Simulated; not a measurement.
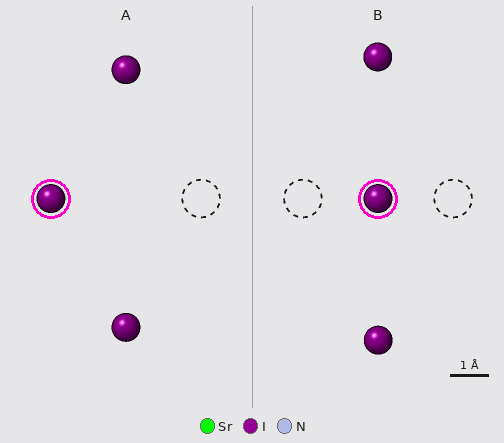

A vacancy jump of iodine in Sr2IN (R-3m phase), in a neutral cell with 15 atoms, whose images lie 7.9 Å apart. One frame is the relaxed vacancy; in the other the neighbouring I atom (ringed) was set half-way along its jump of 3.97 Å and all atoms were relaxed in the symmetry of that start. Dashed circles mark empty sites. A ball-and-stick model of the slice 3.8 Å thick through the jump, out to 5.2 Å from its middle, seen across the jump.

All numbers below come from DFT PBE+D3(BJ), scalar-relativistic, plane waves, PAW. (plane-wave cutoff 420 eV; k-point mesh 4 × 4 × 4; occupations gaussian; smearing width 0.05 eV; no spin polarisation; atoms relaxed in a fixed cell; force threshold 0.02 eV/Å).

**What does the half-way point cost?**

Frame B is the half-way start after relaxation. It lies 1.23 eV above the relaxed vacancy. The atom stays half-way, on the straight line. The symmetry of the start was kept and can hold it there, so for a path with one hump at the middle this is the barrier or an upper bound to it. There it has 2 Sr as nearest neighbours, the closest at 3.01 Å. Both cells are metallic on the mesh.

Limits of the set-up: the cell has an odd number of electrons but was run without spin polarisation; the periodic images lie only 7.9 Å apart, so the values are limited by the cell's size.

Of two of the runs behind this (PBE+D3(BJ) relaxation; inputs of 15 atoms), the shorter took 68 s of wall time and the longer 2.5 min, on 4 threads (processor not recorded). Launch command: `dft run input.yaml --threads 4 --pin off --max-ram 9216MiB --backend cpu --events-out ev --progress --plain --runs-dir out`. The program was a development build.
